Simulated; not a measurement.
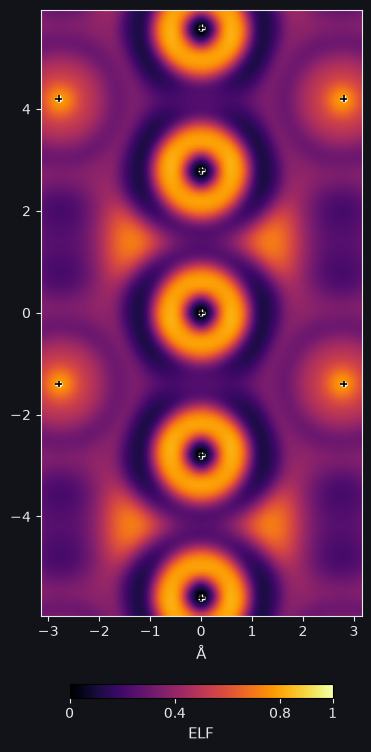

The electron localisation function on a plane through atoms (crosses mark nuclei in the plane).

These are results of DFT PBE, scalar-relativistic, plane waves, PAW, not measurements.

Candidates:
A. MgO (slab), a = 12.76 Å, b = 4.25 Å, c = 18.38 Å, α = 90.00°, β = 90.00°, γ = 90.00°. Relaxed with some atoms or directions held in place (force components of up to 0.4 eV/Å remain).
B. Zr₃Hg, a = 5.60 Å, b = 5.60 Å, c = 5.60 Å, α = 90.00°, β = 90.00°, γ = 90.00°. Space group Pm-3n; started from the database_223 prototype, which need not be the ambient phase.
C. Li₂S, a = 5.76 Å, b = 5.76 Å, c = 5.76 Å, α = 90.00°, β = 90.00°, γ = 90.00°. Space group Fm-3m; changed on purpose from its base cell (volume × 1.03).

Q: Which system is this?

A: Candidate B: Zr₃Hg on the (010) plane of the conventional cell, which holds Zr and Hg. Zr–Zr (2.80 Å): the ELF is about 0.25 at the midpoint; no shared electron pair shows on this line. Zr–Hg (3.13 Å): the ELF is about 0.25 at the midpoint (no localised pair shows between them).

Timing: 3 timed runs behind this (inputs of 3 to 36 atoms) took 4.1 s to 1.8 min of wall time each, on 1 to 4 threads of various AMD EPYC and Intel Xeon processors. The hosts were shared with other jobs. The program was a development build.
